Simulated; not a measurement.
**Run report: FeCo₃, geometry relaxation (part 3 of 3)**

Continued. System: FeCo₃ (4 atoms in the cell). Method: DFT PBEsol, scalar-relativistic, plane waves, PAW, spin-polarised; cutoff 420 eV, 12×12×12 k-mesh, Gaussian smearing of 0.1 eV, collinear spins. The structure derives from a Materials Project entry. It belongs to a series of runs on one base structure; here: ferrimagnetic in the cell, signs +---.

Geometry of the input (Å; fractional positions):
```
3.5357  0.0000  0.0000
0.0000  3.5357  0.0000
0.0000  0.0000  3.5357
Fe 0.0000  0.0000  0.0000
Co 0.5000  0.5000  0.0000
Co 0.5000  0.0000  0.5000
Co 0.0000  0.5000  0.5000
```

The program's output, continued:
```
SCF iter   1: F=—  HF=-19727.740661 eV  |F-HF|=—  |Δ(HF+E_count)|=         —  Δρ=1.38e-6 (↑8.71e-7 ↓1.38e-6)  dr2=9.47e-10  dr2_m=9.60e-11  M=7.183 μB ∫|m|=7.636 μB  β_m=0.30  ethr=7.70e-9  ⟨swp⟩=4.0  Hψ=52465  notcnv=0
spin=Collinear: Kerker preconditioning applied to the charge; magnetization (m = ρ↑ − ρ↓) channel mixes plain (no charge-response kernel on spin).
SCF iter   2: F=—  HF=-19727.740661 eV  |F-HF|=—  |Δ(HF+E_count)|=   9.19e-8  Δρ=6.27e-7 (↑4.42e-7 ↓6.27e-7)  dr2=6.31e-11  dr2_m=5.81e-11  M=7.183 μB ∫|m|=7.636 μB  β_m=0.43  ethr=1.41e-12  ⟨swp⟩=2.9  Hψ=15993  notcnv=0  defer=1
SCF iter   3: F=—  HF=-19727.740661 eV  |F-HF|=—  |Δ(HF+E_count)|=  6.18e-11  Δρ=1.97e-6 (↑8.98e-7 ↓1.97e-6)  dr2=2.49e-9  dr2_m=1.41e-10  M=7.183 μB ∫|m|=7.636 μB  β_m=0.43  ethr=1.00e-12  ⟨swp⟩=6.4  Hψ=31270  notcnv=0
SCF iter   4: F=—  HF=-19727.740661 eV  |F-HF|=—  |Δ(HF+E_count)|=  1.46e-10  Δρ=3.96e-7 (↑2.21e-7 ↓3.96e-7)  dr2=1.13e-10  dr2_m=5.78e-12  M=7.183 μB ∫|m|=7.636 μB  β_m=0.61  ethr=1.00e-12  ⟨swp⟩=1.5  Hψ=8317  notcnv=0
SCF iter   5: F=—  HF=-19727.740661 eV  |F-HF|=—  |Δ(HF+E_count)|=    0.00e0  Δρ=4.13e-7 (↑4.13e-7 ↓1.57e-7)  dr2=7.06e-11  dr2_m=6.88e-12  M=7.183 μB ∫|m|=7.636 μB  β_m=0.48  ethr=1.00e-12  ⟨swp⟩=2.5  Hψ=10802  notcnv=0
SCF iter   6: F=-19727.740661 eV  HF=-19727.740661 eV  |F-HF|=2.55e-11  |Δ(HF+E_count)|=  1.46e-11  Δρ=2.23e-7 (↑2.23e-7 ↓1.84e-7)  dr2=3.07e-11  dr2_m=3.76e-12  M=7.183 μB ∫|m|=7.636 μB  ethr=1.00e-12  ⟨swp⟩=2.5  Hψ=22363  notcnv=0
the starting moments were not kept: 3 of 4 ended reversed and 1 kept their direction, counting a site from 0.1 of the cell's largest site moment. The largest reversed, site 1 (counted from 0, in the order of the report's site_moments_mub), started with -3.0 μB and closes at +1.6e0 μB in its sphere.
SCF 7 converged in 6 iterations: F = -19727.740661 eV  dr2 = 3.07e-11
relax step   7: F+E_penalty+E_count = -19727.74066148 eV  Δ(F+E_penalty+E_count) = +1.628e-5 eV  max|allowed force component| = 3.392e-29 eV/Å  Δτ_max = 0.0000 Å  P = -0.000 GPa  Ω = 42.423 Å³  stress off target by 3.03e-4 GPa  SCF on the basis re-selected at this cell (its energy is not comparable with the rows above)  (6 SCF iters)
```

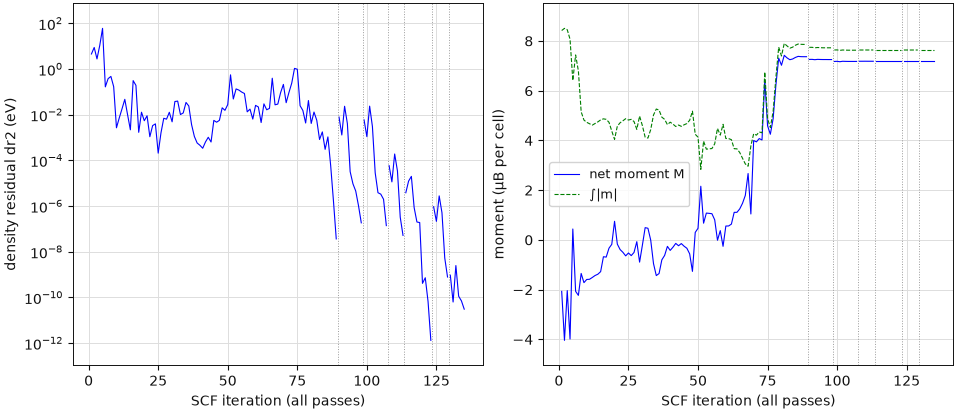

Convergence of the self-consistent field: density residual dr2 and magnetic moment against the SCF iteration. The dotted lines part the SCF passes of the relaxation: geometry steps, rejected trials and re-solves on a re-selected basis. The 7 passes take 6 to 89 iterations each, 135 in all. The net moment goes from −2.1 to 7.2 μB per cell, with excursions between −4.0 and 7.4 on the way.

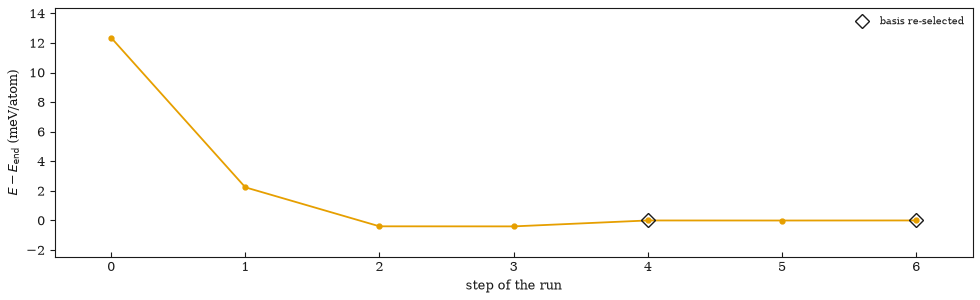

Progress of the relaxation, step by step (the first geometry is step 0 here and step 1 in the log).

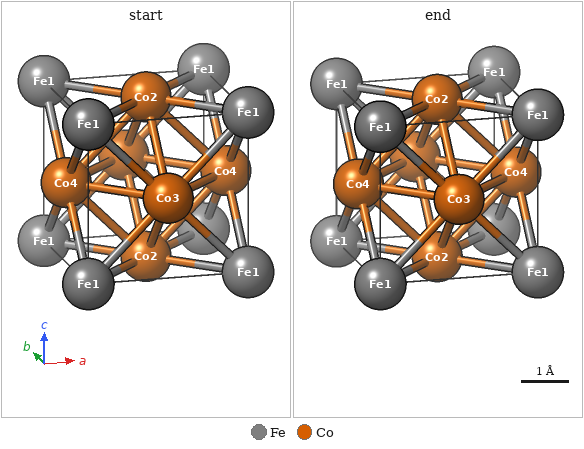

Before (left) and after (right) the relaxation, at one scale (ball-and-stick view of the cell of the calculation, seen slightly off an axis). Over 4 geometry steps the energy falls by 12.4 meV per atom. All forces vanish by symmetry, so only the cell relaxes. Pressure: −8.48 GPa at the start and 0.00 GPa at the end. No atom moves by more than 0.005 Å relative to the cell. The drawn cell changes as follows: a = b = c 3.536 → 3.488 Å (−1.4 %); the volume changes by −4.0 %. Among the contacts that change: Fe1–Co2 2.500 → 2.466 Å, Co2–Co3 2.500 → 2.466 Å. The space group stays Pm-3m (No. 221). The energy change given includes the shifts at the re-selections in mid-walk, which come without any move. A last SCF at the same geometry on a re-selected plane-wave basis shifts the energy by +0.0 meV per atom. (Atoms are counted from 1 in the order of the input.)

```
basis re-selected at this cell: Δ(F+E_penalty+E_count) = +1.628e-5 eV, ΔP = -0.000 GPa vs the last step (what re-selecting the basis moved, of the pressure what is left beyond the Pulay correction that the steps carried, after the strain that the cell walked since its last selection, with what the two solves' SCF thresholds leave and, on support functions, any second-order correction that the steps lacked; it is no measure of the basis error at this ecutwfc). This SCF's stress stands 3.03e-4 GPa from its target on what of the cell is left free (relax.cell.stress_tol is 5.00e-2 GPa) and its largest allowed force component is 3.39e-29 eV/Å (relax.f_tol is 1.00e-2 eV/Å): within both
SCF converged after 6 iterations
Magnetization: 7.1831 μB (37.0915 up, 29.9085 down)
Absolute magnetization: 7.6374 μB (∫|ρ↑−ρ↓|, with the PAW one-centre terms)
Spin contamination: 0.1045 ħ² per cell (⟨S²⟩ above its minimum at these occupations)
Per-site moments (μB) at R_I (Å): [(2.5207989921277187, 1.0172835231723303), (1.6173818247637035, 1.0172835231723303), (1.617381824763703, 1.0172835231723303), (1.6173818247637026, 1.0172835231723303)]
Free energy (F): -19727.740661 eV
Harris-Foulkes:  -19727.740661 eV  (|F-HF|=2.55e-11)
Internal energy: -19727.720793 eV  (E = F + TS)
E sigma→0 (E₀):  -19727.730727 eV
Entropy (-TS):   -0.019869 eV (-4.967 meV/atom)
Fermi energy:    19.301964 eV
--- Per-component energies (eV) ---
  E_band       = -897.857923
  E_kinetic    = 1715.961379
  E_local      = -10387.687961  (includes V_loc(G=0)·N_el)
  E_nonlocal   = 1587.446205
  E_hartree    = 4356.376781
  E_xc         = -591.790336
  E_vxc        = -766.863274  (∫ρ·V_xc dr)
  E_paw        = -5783.322045  (= ΣΔE_a)
  E_vpaw       = -1759.469666  (= ΣTr[D̂ρ^β])
  E_aug_tail   = 0.001184  (compensation charges beyond the density's cutoff)
  E_ewald      = -10625.450459
  E_core_change = 0.744459  (= ΣΔE_core)
  E_smearing   = -0.019869  (= −TS)
  E_closure    = 0.000000  (closes the sum)
  Σ components = -19727.740661   (vs F -19727.740661, Δ=0.00e0)
--- Forces (eV/Å), atoms counted from 1 ---
  atom   1  Fe     0.00000000    -0.00000000    -0.00000000
  atom   2  Co    -0.00000000     0.00000000     0.00000000
  atom   3  Co     0.00000000     0.00000000     0.00000000
  atom   4  Co    -0.00000000    -0.00000000     0.00000000
  max |Σ_I F_I| component: 1.58e-29 eV/Å
--- Stress (GPa, compression-positive) ---
       -0.000303       0.000000       0.000000
        0.000000      -0.000303       0.000000
        0.000000       0.000000      -0.000303
  P = ⅓ Tr σ = -0.0003 GPa (-0.003 kbar)
--- Band table (eV; the first three rows and the last of 168) ---
  k-point 0 ↑: bands = ["-76.3866", "-76.3251", "-76.3251", "-68.7009", "-39.8890", "-39.8890", "-39.8890", "-39.7030", "-39.7030", "-39.7030", "-39.6464", "-39.6464", "-39.6464", "-34.8757", "-34.8757", "-34.8757", "10.0828", "13.8209", "13.8209", "13.9605", "14.5751", "14.5751", "14.5751", "16.6991", "16.6991", "16.6991", "17.8310", "17.8310", "18.6300", "18.7359", "18.7359", "19.0032", "19.0032", "19.0032", "19.2382", "19.2382", "19.2382", "21.8230", "21.8230", "21.8230", "29.2568", "29.2568", "29.3774", "34.1269", "34.1269", "34.1269", "34.5099", "34.5099"]
  k-point 1 ↑: bands = ["-76.3857", "-76.3261", "-76.3252", "-68.7009", "-39.8867", "-39.8867", "-39.8852", "-39.7037", "-39.7037", "-39.7032", "-39.6504", "-39.6479", "-39.6479", "-34.8764", "-34.8759", "-34.8759", "10.1775", "13.8521", "13.8735", "14.0028", "14.6076", "14.6128", "14.6128", "16.6586", "16.7299", "16.7299", "17.7940", "17.8450", "18.5915", "18.6878", "18.7102", "18.8049", "18.8049", "19.0032", "19.1084", "19.1084", "19.2383", "21.3653", "22.1657", "22.1657", "29.2708", "29.3408", "29.8931", "33.7945", "33.7945", "33.8577", "34.2374", "34.5146"]
  k-point 2 ↑: bands = ["-76.3829", "-76.3287", "-76.3251", "-68.7009", "-39.8802", "-39.8802", "-39.8740", "-39.7058", "-39.7058", "-39.7037", "-39.6623", "-39.6520", "-39.6520", "-34.8783", "-34.8763", "-34.8763", "10.4583", "13.9179", "14.0242", "14.1375", "14.7037", "14.7266", "14.7266", "16.5411", "16.8216", "16.8216", "17.6874", "17.8861", "18.2578", "18.2578", "18.4642", "18.5484", "18.6517", "18.9130", "18.9130", "19.0035", "19.2384", "20.3123", "22.9606", "22.9606", "29.3152", "29.3757", "31.3444", "32.7513", "32.7513", "33.2039", "33.5796", "34.9204"]
  k-point 83 ↓: bands = ["-74.3785", "-74.3785", "-74.3785", "-65.7702", "-38.0673", "-37.9395", "-37.9395", "-37.9395", "-37.7373", "-37.7373", "-37.7129", "-37.7129", "-37.7129", "-32.0195", "-32.0195", "-32.0195", "14.9463", "14.9463", "14.9463", "15.0483", "18.1797", "18.1797", "18.1797", "18.3324", "18.3324", "18.3324", "18.5213", "18.5213", "18.9291", "19.0889", "19.0889", "19.0889", "20.6044", "20.6044", "20.6044", "21.0667", "21.0667", "21.0667", "21.1815", "21.1815", "27.0056", "27.0056", "27.0056", "27.2912", "40.5315", "40.5315", "40.5315", "40.5935"]
--- Relaxed structure (5 steps of the walk, 5 accepted, 2 SCFs on fresh bases) ---
  F+E_penalty+E_count = -19727.74066148 eV   max|allowed force component| = 3.392e-29 eV/Å   (the final SCF, on the basis selected at the relaxed cell)
  cell:  # Å, volume = 42.4228 Å³
    - [3.4876512854521073, -8.425943506694155e-34, 1.8456828633711007e-34]
    - [-8.425943506694155e-34, 3.4876512854521073, 0.0]
    - [3.129636159629258e-34, 0.0, 3.4876512854521073]
  atoms:
    - { symbol: Fe, position: [1.7132935479749584e-46, 1.0638852660774863e-37, 4.964797908296236e-37] }
    - { symbol: Co, position: [0.5, 0.5, -7.092568440481576e-38] }
    - { symbol: Co, position: [0.5, 3.900912642187731e-37, 0.5] }
    - { symbol: Co, position: [-5.984320185896426e-47, 0.5, 0.5] }
--- Löwdin populations: 4 sites ---
  site symbol       q [e]    m [muB]
     0     Fe     15.7994     2.5728
     1     Co     16.7684     1.6129
     2     Co     16.7684     1.6129
     3     Co     16.7684     1.6129
  spilling = 0.013366 (of n_electrons = 67.000000)
```

File populations.tsv:
```
# site	symbol	l	j	q_up	q_dn
# orbitals = lowdin
# n_electrons = 67.000000
# spilling = 0.013366
0	Fe	0_3S	-	0.992647	0.993135
0	Fe	0_4S	-	0.458875	0.482320
0	Fe	1_3P	-	2.998364	2.998113
0	Fe	2_3D	-	4.736211	2.139686
1	Co	0_3S	-	0.993030	0.993204
1	Co	0_4S	-	0.451333	0.489504
1	Co	1_3P	-	2.998670	2.998335
1	Co	2_3D	-	4.747623	3.096670
2	Co	0_3S	-	0.993030	0.993204
2	Co	0_4S	-	0.451333	0.489504
2	Co	1_3P	-	2.998670	2.998335
2	Co	2_3D	-	4.747623	3.096670
3	Co	0_3S	-	0.993030	0.993204
3	Co	0_4S	-	0.451333	0.489504
3	Co	1_3P	-	2.998670	2.998335
3	Co	2_3D	-	4.747623	3.096670
```

Trajectory as extended XYZ (Å, eV, eV/Å), 7 frames, from step=1 to step=7:
```
4
Lattice="3.5357 0.0000 0.0000 0.0000 3.5357 0.0000 0.0000 0.0000 3.5357" Properties=species:S:1:pos:R:3:forces:R:3 step=1 energy=-19727.69124 pressure_GPa=-8.48
Fe    0.0000    0.0000    0.0000    0.0000   0.0000   0.0000
Co    1.7679    1.7679    0.0000    0.0000   0.0000   0.0000
Co    1.7679    0.0000    1.7679    0.0000   0.0000   0.0000
Co    0.0000    1.7679    1.7679    0.0000   0.0000   0.0000
4
Lattice="3.5088 0.0000 0.0000 0.0000 3.5088 0.0000 0.0000 0.0000 3.5088" Properties=species:S:1:pos:R:3:forces:R:3 step=2 energy=-19727.73170 pressure_GPa=-3.98
Fe    0.0000    0.0000    0.0000    0.0000   0.0000   0.0000
Co    1.7544    1.7544    0.0000    0.0000   0.0000   0.0000
Co    1.7544    0.0000    1.7544    0.0000   0.0000   0.0000
Co    0.0000    1.7544    1.7544    0.0000   0.0000   0.0000
4
Lattice="3.4857 0.0000 0.0000 0.0000 3.4857 0.0000 0.0000 0.0000 3.4857" Properties=species:S:1:pos:R:3:forces:R:3 step=3 energy=-19727.74225 pressure_GPa=0.45
Fe    0.0000    0.0000    0.0000    0.0000   0.0000   0.0000
Co    1.7429    1.7429    0.0000    0.0000   0.0000   0.0000
Co    1.7429    0.0000    1.7429    0.0000   0.0000   0.0000
Co    0.0000    1.7429    1.7429    0.0000   0.0000   0.0000
4
Lattice="3.4879 0.0000 0.0000 0.0000 3.4879 0.0000 0.0000 0.0000 3.4879" Properties=species:S:1:pos:R:3:forces:R:3 step=4 energy=-19727.74227 pressure_GPa=0.00
Fe    0.0000    0.0000    0.0000    0.0000   0.0000   0.0000
Co    1.7440    1.7440    0.0000    0.0000   0.0000   0.0000
Co    1.7440    0.0000    1.7440    0.0000   0.0000   0.0000
Co    0.0000    1.7440    1.7440    0.0000   0.0000   0.0000
4
Lattice="3.4879 0.0000 0.0000 0.0000 3.4879 0.0000 0.0000 0.0000 3.4879" Properties=species:S:1:pos:R:3:forces:R:3 step=5 energy=-19727.74066 pressure_GPa=-0.06
Fe    0.0000    0.0000    0.0000    0.0000   0.0000   0.0000
Co    1.7440    1.7440    0.0000    0.0000   0.0000   0.0000
Co    1.7440    0.0000    1.7440    0.0000   0.0000   0.0000
Co    0.0000    1.7440    1.7440    0.0000   0.0000   0.0000
4
Lattice="3.4877 0.0000 0.0000 0.0000 3.4877 0.0000 0.0000 0.0000 3.4877" Properties=species:S:1:pos:R:3:forces:R:3 step=6 energy=-19727.74068 pressure_GPa=0.00
Fe    0.0000    0.0000    0.0000    0.0000   0.0000   0.0000
Co    1.7438    1.7438    0.0000    0.0000   0.0000   0.0000
Co    1.7438    0.0000    1.7438    0.0000   0.0000   0.0000
Co    0.0000    1.7438    1.7438    0.0000   0.0000   0.0000
4
Lattice="3.4877 0.0000 0.0000 0.0000 3.4877 0.0000 0.0000 0.0000 3.4877" Properties=species:S:1:pos:R:3:forces:R:3 step=7 energy=-19727.74066 pressure_GPa=-0.00
Fe    0.0000    0.0000    0.0000    0.0000   0.0000   0.0000
Co    1.7438    1.7438    0.0000    0.0000   0.0000   0.0000
Co    1.7438    0.0000    1.7438    0.0000   0.0000   0.0000
Co    0.0000    1.7438    1.7438    0.0000   0.0000   0.0000
```

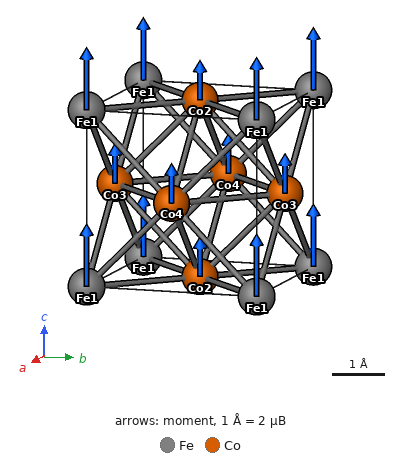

Magnetic moments of the sites as blue arrows (ball-and-stick view of the cell of the calculation, seen slightly off an axis; atoms are numbered from 1 in the order of the input); small moments hardly show. The run is collinear, so the axis drawn is arbitrary. Site moments: Fe1 (2.52 μB); all 3 Co atoms (1.62 μB). They are counted near the atoms and needn't add up to the moment of the cell.

The PBEsol cell relaxation behind this (4 atoms in its input) needed 4.5 min of wall time on one thread of Arm Neoverse V1, with a peak memory of 0.55 GiB. Command: `dft run input.yaml --threads 1 --pin off --max-ram 2560MiB --backend cpu --events-out ev --progress --plain --runs-dir out`. The host was shared, and the program was a development build.
